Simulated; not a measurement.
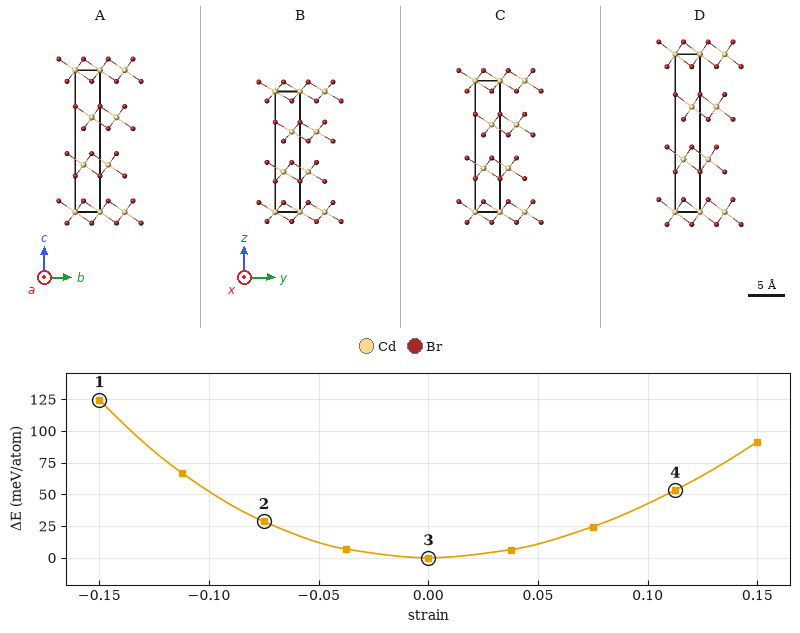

A scan of crystalline CdBr₂ (R-3m): the cell is strained along z alone, with the atoms kept at their fractional coordinates. x, y and z are the Cartesian axes of the input. The frames are shuffled; the numbered points of the plot belong to them. Style: ball-and-stick. Shown: the conventional cell (3 times the calculation's cell), repeated 2 × 2 × 1 with one cell outlined, along the a axis. Lengths and directions refer to the drawn axes.

Theory: DFT PBEsol, scalar-relativistic, plane waves, PAW. (plane-wave cutoff 420 eV; k-point mesh 9 × 9 × 9; occupations gaussian; smearing width 0.05 eV; no spin polarisation). Energies (free energies at the smearing named) are counted from the relaxed crystal.

**Match the frames to the points.**

Point 1 is frame B (the strain −0.15, 124.7 meV/atom); 2 is frame C (the strain −0.075, 28.6 meV/atom); 3 is frame A (the strain 0.00, 0.0 meV/atom); 4 is frame D (the strain 0.1125, 53.3 meV/atom). The lowest computed point lies at the strain 0.00 (0.0 meV/atom). The end points stand at 124.7 meV/atom (−0.15) and 91.4 meV/atom (0.15). The distortion keeps the space group R-3m. At the strain −0.15 the cell of the drawing goes c 19.709 → 16.753 Å.

Run times: 9 of the runs behind this (PBEsol single point; inputs of 3 atoms) took 4.1 to 10 s of wall time each (median 8.3 s), on 1 to 2 threads of Arm Neoverse V1 (where recorded). Some hosts were shared, so the times are rough. The program was a development build.
